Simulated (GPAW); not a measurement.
# TaSe2 (P-3m1) in GPAW: convergence with k mesh

Aim: find how far k mesh must go before the results for TaSe2 settle, at PBE. This setting moves, with any that are tied to it; all else stays.

All numbers are computed with GPAW 26.7.0; they aren't measurements. Logs are shortened: lines on timing, memory, paths and dates and some standing lists are left out, and cuts for length are marked. The log counts tension as positive stress, the text compression.

**1. The crystal as given**

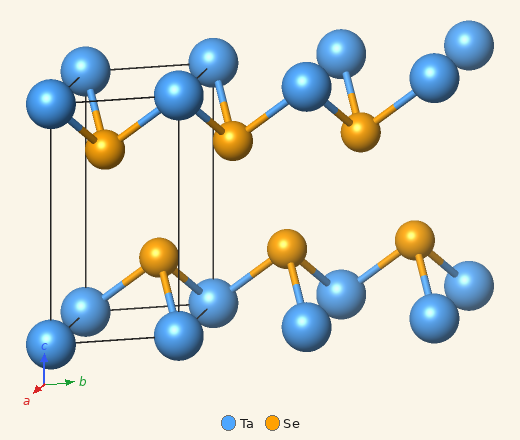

The structure, seen slightly off an axis (tantalum blue, selenium orange).

The cell is a database's computed one.

**2. With k mesh 2 × 2 × 1**

run.py

```python
from ase.dft.bandgap import bandgap
from ase.io import read, write
from ase.units import GPa
from gpaw import GPAW, PW

atoms = read('TaSe2.xyz')

calc = GPAW(mode=PW(600),
            xc='PBE',
            kpts={'size': (2, 2, 1), 'gamma': True},
            occupations={'name': 'fermi-dirac', 'width': 0.05},
            setups={'Ta': '5'},
            nbands=-13,
            convergence={'density': 1e-05, 'energy': 1e-05},
            maxiter=100,
            txt='gpaw.txt')
atoms.calc = calc
energy = atoms.get_potential_energy()
forces = atoms.get_forces()
stress = atoms.get_stress()
calc.write('gs.gpw')
write('result.traj', atoms)
print(f'Energy: {energy:.6f} eV')
print('Forces (eV/A):')
print(forces.round(4))
print('Stress (GPa):', (stress / GPa).round(3))
print('Fermi level:', round(calc.get_fermi_level(), 4), 'eV')
print(f'Gap: {bandgap(calc)[0]:.4f} eV, direct: {bandgap(calc, direct=True)[0]:.4f} eV')
```

TaSe2.xyz

```xyz
3
Lattice="3.5098476785 0.0000000000 0.0000000000 -1.7549238393 3.0396172530 0.0000000000 0.0000000000 0.0000000000 6.5995988500" Properties=species:S:1:pos:R:3 pbc="T T T"
Ta     0.0000000000      0.0000000000      0.0000000000
Se    -0.0000000002      2.0264115021      1.6275090555
Se     1.7549238394      1.0132057509      4.9720897945
```

Potentials or basis: GPAW PAW data sets (gpaw-data 1.2.1), other valence, pw.

Started as:

```
$ OMP_NUM_THREADS=1 python run.py
```

gpaw.txt:

```text
__  _  _
 | _ |_)|_||  |
 |__||  | ||/\| - 26.7.0

Input parameters:
  mode=PW(ecut=600.0),
  convergence={'density': 1e-05, 'energy': 1e-05},
  kpts=MonkhorstPack(size=(2, 2, 1), gamma=True),
  maxiter=100,
  nbands=-13,
  occupations=Occupations(name='fermi-dirac', width=0.05),
  setups={'Ta': '5'},
  xc=XC(name='PBE')

Diagonalizing LCAO Hamiltonian
Converting LCAO to pw mode

            Se

         Se

       Ta

Atoms  # Å, Bohr magnetons
|   | symbol |         x |        y |        z |    initial magnetic moments |
|---|--------|-----------|----------|----------|-----------------------------|
| 0 |     Ta |  0.000000 | 0.000000 | 0.000000 | ( 0.0000,  0.0000,  0.0000) |
| 1 |     Se | -0.000000 | 2.026412 | 1.627509 | ( 0.0000,  0.0000,  0.0000) |
| 2 |     Se |  1.754924 | 1.013206 | 4.972090 | ( 0.0000,  0.0000,  0.0000) |

Unit cell  # Å
| periodic |         x |        y |        z |  lengths |     angles |
|----------|-----------|----------|----------|----------|------------|
|      yes |  3.509848 | 0.000000 | 0.000000 | 3.509848 |  90.000000 |
|      yes | -1.754924 | 3.039617 | 0.000000 | 3.509848 |  90.000000 |
|      yes |  0.000000 | 0.000000 | 6.599599 | 6.599599 | 120.000000 |

Number of symmetries: 12
Symmetry operations  # r_c * U_cc + t_c -> r_c
|    | kind |            matrix            |
|----|------|------------------------------|
|  0 |  σ   |  1, 1, 0,  0,-1, 0,  0, 0, 1 |
|  1 |  S6  |  1, 1, 0, -1, 0, 0,  0, 0,-1 |
|  2 |  E   |  1, 0, 0,  0, 1, 0,  0, 0, 1 |
|  3 |  C2  |  1, 0, 0, -1,-1, 0,  0, 0,-1 |
|  4 |  C2  |  0, 1, 0,  1, 0, 0,  0, 0,-1 |
|  5 |  C3  |  0, 1, 0, -1,-1, 0,  0, 0, 1 |
|  6 |  S6  |  0,-1, 0,  1, 1, 0,  0, 0,-1 |
|  7 |  σ   |  0,-1, 0, -1, 0, 0,  0, 0, 1 |
|  8 |  σ   | -1, 0, 0,  1, 1, 0,  0, 0, 1 |
|  9 |  i   | -1, 0, 0,  0,-1, 0,  0, 0,-1 |
| 10 |  C3  | -1,-1, 0,  1, 0, 0,  0, 0, 1 |
| 11 |  C2  | -1,-1, 0,  0, 1, 0,  0, 0,-1 |

BZ-sampling:
  Number of BZ points: 4
  Number of IBZ points: 2

  Monkhorst-Pack size: [2, 2, 1]
  Monkhorst-Pack shift: [0.25, 0.25, 0.0]

K-points  # in reciprocal-cell coordinates
|   |                                coordinates |     weight |
|---|--------------------------------------------|------------|
| 0 | (  0.00000000,   0.00000000,   0.00000000) | 0.25000000 |
| 1 | (  0.50000000,   0.50000000,   0.00000000) | 0.75000000 |

Plane wave coefficients: 2356
Cutoff: 600.0 eV

Spin-components: 1 (collinear spins)
Bands:           21
Projectors:      16
Spin-degeneracy: 2
Datatype:        complex128

Parallelization:
  kpt:    1
  domain: 1
  band:   1

Density:
  Valence electrons: 17.0
  Components: 1
  Grid points: [20 20 40]
  Charge: 0.0  # |e|

Potential:
  Grid points: [20 20 40]

species:
  Ta:
    name:    Tantalum
    Z:       73.0
    valence: 5
    core:    68
    charge:  0.0  # [|e|]
    compensation charges:
      type: gauss
      rc: 0.47  # [Å]
      lmax: 2
    cutoffs:
      filter: 2.63  # [Å]
      core: 3.60  # [Å]
    projectors
    | kind |    occ | energy [eV] | rcut [Å] |
    |------|--------|-------------|----------|
    |   6s |  2.000 |      -5.429 |    1.482 |
    |   6p |  0.000 |      -1.396 |    1.482 |
    |   5d |  3.000 |      -3.603 |    1.482 |
    |    s |        |      21.783 |    1.482 |
    |    p |        |      25.815 |    1.482 |
    |    d |        |      23.609 |    1.482 |

    Using partial waves for Ta as LCAO basis

  Se:
    name:    Selenium
    Z:       34.0
    valence: 6
    core:    28
    charge:  0.0  # [|e|]
    compensation charges:
      type: gauss
      rc: 0.27  # [Å]
      lmax: 2
    cutoffs:
      filter: 1.77  # [Å]
      core: 2.67  # [Å]
    projectors
    | kind |    occ | energy [eV] | rcut [Å] |
    |------|--------|-------------|----------|
    |   4s |  2.000 |     -17.277 |    0.847 |
    |   4p |  4.000 |      -6.512 |    1.005 |
    |    s |        |       9.935 |    0.847 |
    |    p |        |      20.699 |    1.005 |
    |    d |        |       0.000 |    0.847 |

    Using partial waves for Se as LCAO basis

Reference energy: -556379.505661  # eV

eigensolver:
  PPCG
  Converge bands: occupied
  niter=2

density mixing:
  MSR1-Mixer
  Pratt-step length: 0.05
  Maximum mixing coefficient: 0.75
  Old densities: 10
  SVD Regularization: 0.005
  Good broyden scale: 1.0
  Trust region scale: 1.0
  Backstep threshold: 4.0
  History deletion threshold: 6.0
  Fourier metric: weight=20.0, sigma=0.015

occupation numbers:
  Fermi-Dirac:
    width: 0.0500  # eV

poisson solver:
  ecut: 4800.0  # eV

xc functional:
  name: PBE with 2 nearest neighbor stencil

convergence criteria:
- Maximum integral of absolute [dens]ity change: 1e-05 electrons / valence electron
- Maximum [total energy] change in last 3 cyles: 1e-05 eV / valence electron
- Maximum integral of absolute [eigenst]ate change: 4e-08 eV^2 / valence electron
maximum number of iterations: 100

SCF iterations
|iter     | |      energy | eigst |  dens |
|---------|-|-------------|-------|-------|
|iter:   1| |  -17.931863 | -0.12 |       |
|iter:   2| |  -17.855475 | -2.11 | -0.99 |
|iter:   3| |  -17.603449 | -1.82 | -1.02 |
|iter:   4| |  -17.601056 | -2.75 | -1.50 |
|iter:   5| |  -17.614800 | -2.99 | -1.58 |
|iter:   6| |  -17.592889 | -3.43 | -1.65 |
|iter:   7| |  -17.591432 | -4.48 | -2.41 |
|iter:   8| |  -17.591932 | -5.36 | -2.71 |
|iter:   9| |  -17.591869 | -6.65 | -3.56 |
|iter:  10| |  -17.591895c| -7.81c| -3.90 |
|iter:  11| |  -17.591898c| -8.09c| -4.68 |
|iter:  12| |  -17.591900c| -8.76c| -5.14c|

Converged in 12 steps
Energy contributions relative to reference atoms: (reference = -556379.505661)

Energy contributions:
  Kinetic:          22.338739
  Coulomb:         -22.210073
  Zero:              0.238226
  External:          0.000000
  Xc:              -17.934098
  Entropy:          -0.049386
  Spinorbit:         0.000000
  ----------------------------
  Free energy:     -17.616593
  Extrapolated:    -17.591900

dipole moment: (-5.078125, -8.795570, -19.096889)  # |e|*Ang

Fermi level: 6.581
Eigenvalues  # (at kpt = [0.000, 0.000, 0.000])
| band index |      eig [eV] | occ [0-2] |
|------------|---------------|-----------|
|          0 |        -7.924 |     2.000 |
|          1 |        -6.593 |     2.000 |
|          2 |         0.427 |     2.000 |
|          3 |         3.451 |     2.000 |
|          4 |         3.451 |     2.000 |
|          5 |         5.514 |     2.000 |
|          6 |         6.602 |     0.796 |
|          7 |         6.602 |     0.796 |
|          8 |         6.661 |     0.338 |
|          9 |         6.783 |     0.035 |
|         10 |         6.783 |     0.035 |
|         11 |        10.594 |     0.000 |
|         12 |        10.594 |     0.000 |
|         13 |        10.993 |     0.000 |
|        ... |               |           |
|         20 |        19.941 |     0.000 |

No gap
No difference between direct/indirect transitions

Forces  # eV/Ang
|        x |        y |        z |
|----------|----------|----------|
|  0.00000 | -0.00000 |  0.00000 |  # Ta   0
| -0.00000 |  0.00000 |  1.14466 |  # Se   1
|  0.00000 |  0.00000 | -1.14466 |  # Se   2

Stress tensor  # eV/Ang^3
|         x |         y |         z |
|-----------|-----------|-----------|
| -0.024600 | -0.000000 |  0.000000 |
| -0.000000 | -0.024600 |  0.000000 |
|  0.000000 | -0.000000 | -0.057174 |

# Writing to gs.gpw (mode='')
```

Wall time 4.5 s (1 thread of Arm Neoverse V1, shared host); peak memory 0.15 GiB.

What came out:

```
Free energy            : -17.6166 eV
Pressure               : 5.7 GPa
Largest force          : 1.145 eV/Å
Band gap on the k mesh : none (metal or under the smearing width)
```

**3. With k mesh 3 × 3 × 2**

run.py, as its differences from that of step 2:

```diff
@@ -9,3 +9,3 @@
             xc='PBE',
-            kpts={'size': (2, 2, 1), 'gamma': True},
+            kpts={'size': (3, 3, 2), 'gamma': True},
             occupations={'name': 'fermi-dirac', 'width': 0.05},
```

TaSe2.xyz is that of step 2.

Potentials or basis: GPAW PAW data sets (gpaw-data 1.2.1), other valence, pw.

Started as:

```
$ OMP_NUM_THREADS=1 python run.py
```

It took 7.2 s on 1 thread of Arm Neoverse V1, shared host; peak memory 0.15 GiB.

What came out:

* Free energy: -18.9285 eV
* Pressure: 1.9 GPa
* Largest force: 0.583 eV/Å
* Band gap on the k mesh: none (metal or under the smearing width)

**4. With k mesh 4 × 4 × 2**

run.py, as its differences from that of step 3:

```diff
@@ -9,3 +9,3 @@
             xc='PBE',
-            kpts={'size': (3, 3, 2), 'gamma': True},
+            kpts={'size': (4, 4, 2), 'gamma': True},
             occupations={'name': 'fermi-dirac', 'width': 0.05},
```

TaSe2.xyz is that of step 3.

Started as:

```
$ OMP_NUM_THREADS=1 python run.py
```

It took 8.8 s on 1 thread of Arm Neoverse V1, shared host; peak memory 0.15 GiB.

Results:

| Quantity | Value |
| --- | --- |
| Free energy | -19.0103 eV |
| Pressure | 2.3 GPa |
| Largest force | 0.497 eV/Å |
| Band gap on the k mesh | none (metal or under the smearing width) |

**5. With k mesh 5 × 5 × 2**

run.py, as its differences from that of step 4:

```diff
@@ -9,3 +9,3 @@
             xc='PBE',
-            kpts={'size': (4, 4, 2), 'gamma': True},
+            kpts={'size': (5, 5, 2), 'gamma': True},
             occupations={'name': 'fermi-dirac', 'width': 0.05},
```

TaSe2.xyz is that of step 4.

Started as:

```
$ OMP_NUM_THREADS=1 python run.py
```

Wall time 10 s (1 thread of Arm Neoverse V1, shared host); peak memory 0.16 GiB.

Results (log left out):

```yaml
Free_energy: -18.9940 eV
Pressure: 2.7 GPa
Largest_force: 0.427 eV/Å
Band_gap_on_the_k_mesh: none (metal or under the smearing width)
```

**6. With k mesh 6 × 6 × 3**

run.py, as its differences from that of step 5:

```diff
@@ -9,3 +9,3 @@
             xc='PBE',
-            kpts={'size': (5, 5, 2), 'gamma': True},
+            kpts={'size': (6, 6, 3), 'gamma': True},
             occupations={'name': 'fermi-dirac', 'width': 0.05},
```

TaSe2.xyz is that of step 5.

Potentials or basis: GPAW PAW data sets (gpaw-data 1.2.1), other valence, pw.

Started as:

```
$ OMP_NUM_THREADS=1 python run.py
```

It took 15 s on 1 thread of Arm Neoverse V1, shared host; peak memory 0.16 GiB.

The run converged. Its results:

```yaml
Free_energy: -18.9747 eV
Pressure: 2.5 GPa
Largest_force: 0.451 eV/Å
Band_gap_on_the_k_mesh: none (metal or under the smearing width)
```

**7. With k mesh 7 × 7 × 3**

run.py, as its differences from that of step 6:

```diff
@@ -9,3 +9,3 @@
             xc='PBE',
-            kpts={'size': (6, 6, 3), 'gamma': True},
+            kpts={'size': (7, 7, 3), 'gamma': True},
             occupations={'name': 'fermi-dirac', 'width': 0.05},
```

TaSe2.xyz is that of step 6.

Started as:

```
$ OMP_NUM_THREADS=1 python run.py
```

Wall time 17 s (1 thread of Arm Neoverse V1, shared host); peak memory 0.17 GiB.

The run converged. Its results:

```
Free energy            : -18.9762 eV
Pressure               : 2.4 GPa
Largest force          : 0.512 eV/Å
Band gap on the k mesh : none (metal or under the smearing width)
```

**8. With k mesh 8 × 8 × 4**

run.py, as its differences from that of step 7:

```diff
@@ -9,3 +9,3 @@
             xc='PBE',
-            kpts={'size': (7, 7, 3), 'gamma': True},
+            kpts={'size': (8, 8, 4), 'gamma': True},
             occupations={'name': 'fermi-dirac', 'width': 0.05},
```

TaSe2.xyz is that of step 7.

Started as:

```
$ OMP_NUM_THREADS=1 python run.py
```

Run time: 28 s. Hardware: 1 thread of Arm Neoverse V1, shared host; peak memory 0.19 GiB.

Results (log left out):

```
Free energy            : -18.9819 eV
Pressure               : 2.4 GPa
Largest force          : 0.503 eV/Å
Band gap on the k mesh : none (metal or under the smearing width)
```

**9. With k mesh 10 × 10 × 5**

run.py, as its differences from that of step 8:

```diff
@@ -9,3 +9,3 @@
             xc='PBE',
-            kpts={'size': (8, 8, 4), 'gamma': True},
+            kpts={'size': (10, 10, 5), 'gamma': True},
             occupations={'name': 'fermi-dirac', 'width': 0.05},
```

TaSe2.xyz is that of step 8.

Potentials or basis: GPAW PAW data sets (gpaw-data 1.2.1), other valence, pw.

Started as:

```
$ OMP_NUM_THREADS=1 python run.py
```

Wall time 45 s (1 thread of Arm Neoverse V1, shared host); peak memory 0.22 GiB.

It converged, with:

* Free energy: -18.9997 eV
* Pressure: 2.4 GPa
* Largest force: 0.475 eV/Å
* Band gap on the k mesh: none (metal or under the smearing width)

**10. With k mesh 12 × 12 × 6**

run.py, as its differences from that of step 9:

```diff
@@ -9,3 +9,3 @@
             xc='PBE',
-            kpts={'size': (10, 10, 5), 'gamma': True},
+            kpts={'size': (12, 12, 6), 'gamma': True},
             occupations={'name': 'fermi-dirac', 'width': 0.05},
```

TaSe2.xyz is that of step 9.

Started as:

```
$ OMP_NUM_THREADS=1 python run.py
```

It took 75 s on 1 thread of Arm Neoverse V1, shared host; peak memory 0.28 GiB.

The run converged. Its results:

```
Free energy            : -19.0034 eV
Pressure               : 2.4 GPa
Largest force          : 0.466 eV/Å
Band gap on the k mesh : none (metal or under the smearing width)
```

**11. Summary**

```csv
k mesh,"energy less the tightest run, at zero smearing (meV/atom)",pressure (GPa),largest force (eV/Å),SCF cycles,CPU time (s),peak memory (GiB)
2 × 2 × 1,468.30,5.68,1.145,12,4.5,0.15
3 × 3 × 2,24.67,1.94,0.583,11,7.2,0.15
4 × 4 × 2,-2.90,2.30,0.497,11,8.8,0.15
5 × 5 × 2,2.41,2.70,0.427,11,10,0.16
6 × 6 × 3,10.71,2.54,0.451,11,15,0.16
7 × 7 × 3,10.11,2.35,0.512,11,17,0.17
8 × 8 × 4,8.60,2.36,0.503,11,28,0.19
10 × 10 × 5,1.30,2.38,0.475,11,45,0.22
12 × 12 × 6,0.00,2.36,0.466,11,75,0.28
```

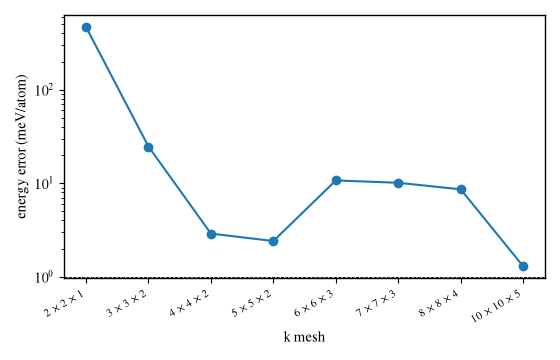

Size of the energy error against the tightest run, which is left out; errors under 0.01 meV/atom are drawn at 0.01, and the dashed line marks 1 meV/atom.

Against the tightest run, the pressure stays within 0.1 GPa from 7 × 7 × 3 on. Not settled before the last step: the energy (to 1 meV/atom), the largest force (to 0.005 eV/Å). Meshes of other sizes hit other points, so gaps and Fermi surfaces needn't settle smoothly. The tightest run that finished is the yardstick and may itself not be fully converged.

Caveats: this functional lacks dispersion, which binds the layers, so pressure and spacing across them come out too large; an odd number of electrons without spin polarisation forces a metal; a magnetic or distorted state may lie lower.
